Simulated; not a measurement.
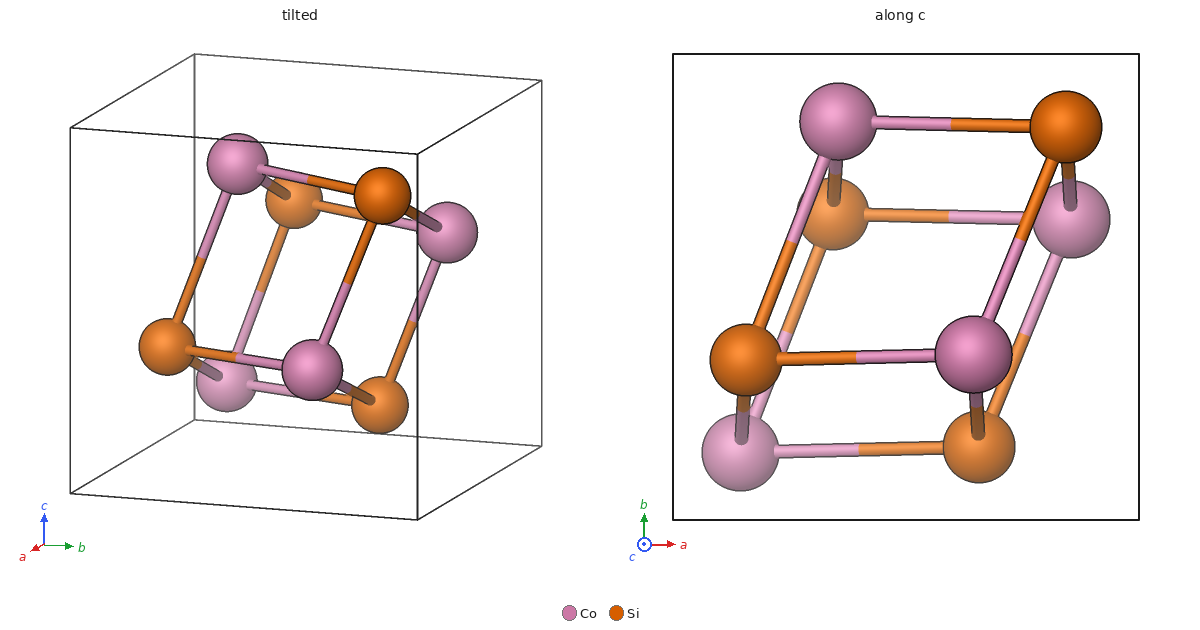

We look at a ball-and-stick model of the crystal slightly off an axis and along the c axis. Thin lines show the simulation cell, with boundary atoms drawn in all their periodic places.

Full input:
```yaml
crystal:
  lattice:
    - [4.2979235955, 0.0, 0.0]
    - [0.0, 4.2979235955, 0.0]
    - [0.0, 0.0, 4.3643863315]
  atoms:
    - { symbol: Co, position: [0.1450189122, 0.1450189122, 0.1450189122] }
    - { symbol: Co, position: [0.3549810878, 0.8549810878, 0.6450189122] }
    - { symbol: Co, position: [0.6450189122, 0.3549810878, 0.8549810878] }
    - { symbol: Co, position: [0.8549810878, 0.6450189122, 0.3549810878] }
    - { symbol: Si, position: [0.8431597104, 0.8431597104, 0.8431597104] }
    - { symbol: Si, position: [0.6568402896, 0.1568402896, 0.3431597104] }
    - { symbol: Si, position: [0.3431597104, 0.6568402896, 0.1568402896] }
    - { symbol: Si, position: [0.1568402896, 0.3431597104, 0.6568402896] }
basis:
  ecutwfc: 420
kpoints:
  mp_grid: { grid: [10, 10, 10] }
hamiltonian:
  xc: pbe
scf:
  occupations: { method: gaussian, width: 0.15 }
output:
  forces: true
  stress: true
  eigenvalues: true
```
Run as:
```sh
dft run input.yaml --threads 2 --pin off --max-ram 5120MiB --backend cpu --events-out ev --progress --plain --runs-dir out
```

All computed values are from DFT PBE, scalar-relativistic, plane waves, PAW. Settings: a kinetic-energy cutoff of 420 eV, a 10×10×10 sampling of the Brillouin zone, Gaussian smearing of 0.15 eV, no spin polarisation (a spin-restricted run, not always the ground state).

Metal or not?

Answer. No gap: in this calculation bands cross the Fermi level.

Under what pressure is the structure?

Answer. The computed pressure is 20.4 GPa (compressed: it would expand). The stress isn't hydrostatic: its largest component is 21.9 GPa in size.

The structure comes from a structure as deposited in the Crystallography Open Database. The cell was then strained or its atoms displaced on purpose. It went into a calculation with the program.

At this level of theory the run's own cell isn't at rest (compressed, at 20 GPa), so its distances can differ from those at equilibrium, the more so the softer the solid.

Timing: the PBE single point behind this (8 atoms in its input) needed 32 s (wall time) on 2 threads of Intel Xeon at 2.7 GHz, with a peak memory of 0.85 GiB. The host was shared with other jobs. The program was a development build.
